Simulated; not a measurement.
Consider this structure.

```yaml
crystal:
  lattice:
    - [4.10760, 0.00000, 0.00000]
    - [0.00000, 4.10760, 0.00000]
    - [0.00000, 0.00000, 4.10760]
  atoms:
    - { symbol: Eu, position: [0.50000, 0.50000, 0.50000] }
    - { symbol: Mg, position: [0.00000, 0.00000, 0.00000] }
```

Work out the structure from the coordinates.

The solid is EuMg. The structure has Pm-3m (No. 221) symmetry and a primitive cubic lattice. It belongs to the family called caesium chloride (CsCl, B2) type. Counting shared atoms by their share gives 1 Eu, 1 Mg, or 2 atoms. Eu is linked to eight Mg in a cubic arrangement at 3.56 Å. Mg is linked to eight Eu in a cubic arrangement at 3.56 Å. The bonds build a three-dimensional framework.

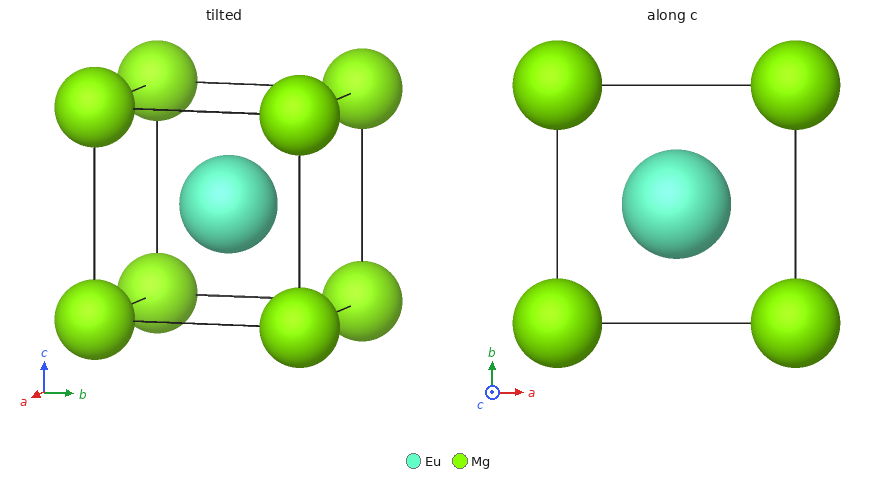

Spheres-only representation of a periodic structure, projected slightly off an axis and along the c axis. Thin lines show the conventional unit cell, with boundary atoms drawn in all their periodic places.

Origin of the cell: a structure listed in the Materials Project. The cell was then strained or its atoms displaced on purpose. It went into a calculation with the program.

Cost: the run behind this (2 atoms in its input) took 31 s of wall time on one thread of Arm Neoverse V1, with a peak memory of 0.42 GiB. The command was `dft run input.yaml --threads 1 --pin off --max-ram 3072MiB --backend cpu --events-out ev --progress --plain --runs-dir out`. The host was shared, so the time is rough. The program was a development build.
